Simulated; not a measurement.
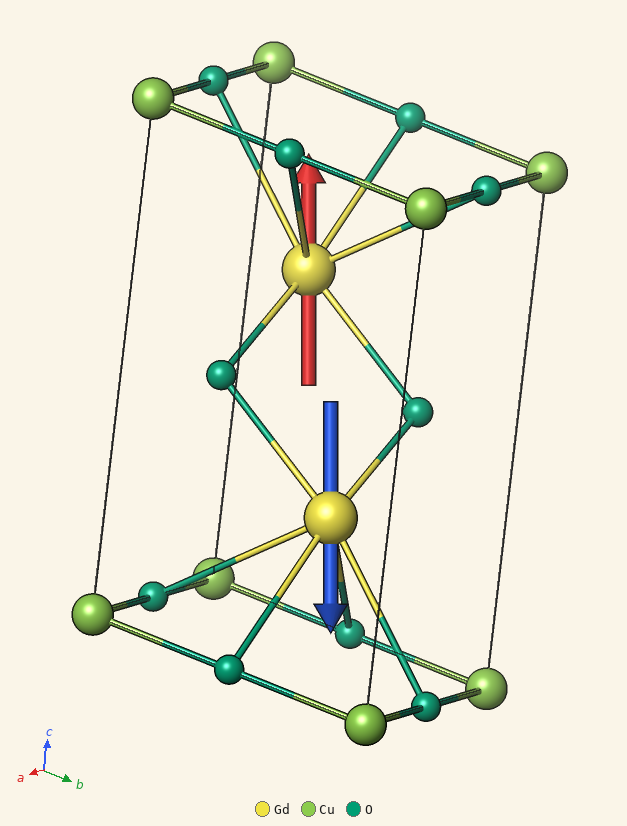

The figure gives a ball-and-stick picture of the atoms, viewed slightly off an axis. The frame is the cell (the run's own, in a reduced setting); atoms at its boundary are shown with their periodic copies. Arrows are the site magnetic moments above 0.25 μB (those induced on non-metal atoms are left out); longer means larger, and red and blue are up and down (without spin-orbit coupling the axis itself is arbitrary).

This is the state reached for Gd₂CuO₄. Level of theory and settings: DFT PBE, scalar-relativistic, plane waves, PAW, wavefunction cutoff 420 eV, k-points about 0.23 Å⁻¹ apart, Gaussian smearing of 0.05 eV, collinear spins.

Q: Describe the spin arrangement.

A: Antiferromagnetic (within this cell). Site moments: 1 Gd +6.8 μB and 1 Gd −6.8 μB. The net spin moment of the whole cell is 0.0 μB.

It derives from a structure as deposited in the Crystallography Open Database. It was relaxed at fixed volume with the program, DFT PBE, scalar-relativistic, plane waves, PAW.

Run time: the PBE fixed-volume relaxation behind this (7 atoms in its input) took 2.7 min (wall time) on 4 threads of Arm Neoverse V1, with a peak memory of 1 GiB. The host was shared with other jobs. The program was a development build.
